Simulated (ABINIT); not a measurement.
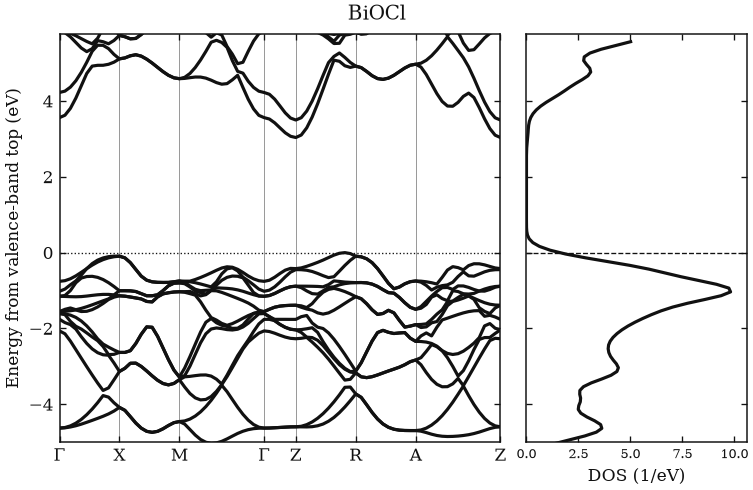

Band structure and density of states. Energies are counted from the top of the valence band. The path runs straight from each named point to the next. The DOS curve is built from the levels of the k mesh with Gaussians 0.55 eV wide, which also blur the band edges; ripples of that width can come from the mesh.

System: BiOCl, space group P4/nmm (No. 129), 6 atoms in the cell.

```cif
data_structure
_symmetry_space_group_name_H-M 'P 1'
_symmetry_Int_Tables_number 1
_cell_length_a 3.8855
_cell_length_b 3.8855
_cell_length_c 7.3489
_cell_angle_alpha 90.000
_cell_angle_beta 90.000
_cell_angle_gamma 90.000
_cell_volume 110.95
loop_
_atom_site_label
_atom_site_type_symbol
_atom_site_fract_x
_atom_site_fract_y
_atom_site_fract_z
_atom_site_occupancy
Bi1 Bi 0.00000 0.50000 0.67096 1
Bi2 Bi 0.50000 0.00000 0.32904 1
Cl1 Cl 0.50000 0.00000 0.85280 1
Cl2 Cl 0.00000 0.50000 0.14720 1
O1 O 0.50000 0.50000 0.50000 1
O2 O 0.00000 0.00000 0.50000 1
```

Computed with ABINIT 10.8.3 (patched build): r2SCAN, JTH PAW PBE v2.0, no spin polarisation, no spin-orbit coupling, 6×6×3 k mesh, 816 eV cutoff, Fermi-Dirac smearing of 0.05 eV.

Q: Read off the fundamental gap and say whether it is direct.

A: A wide-gap semiconductor or insulator. The gap along this path is 3.04 eV and indirect, from the valence-band top between Z and R to the conduction-band bottom at Z; the smallest direct gap is 3.46 eV, at Z. At X the top valence band lies only 0.09 eV lower.

Q: Where is the tallest peak of the filled states in the window?

A: Within the window shown, the tallest peak of the filled states lies 1.0 eV under the valence-band top, at about 9.8 states per eV and cell.

The PAW data sets were made with another functional. Spin-orbit coupling is left out, which matters for Bi.

Cost: a run of the r2SCAN band structure behind this (6 atoms in its input) took 11 min of wall time on 4 MPI ranks of Intel Xeon 6975P-C (Granite Rapids). Command: `mpirun --bind-to none -np 4 abinit run.abi > log 2>&1`. The host was shared with other jobs.
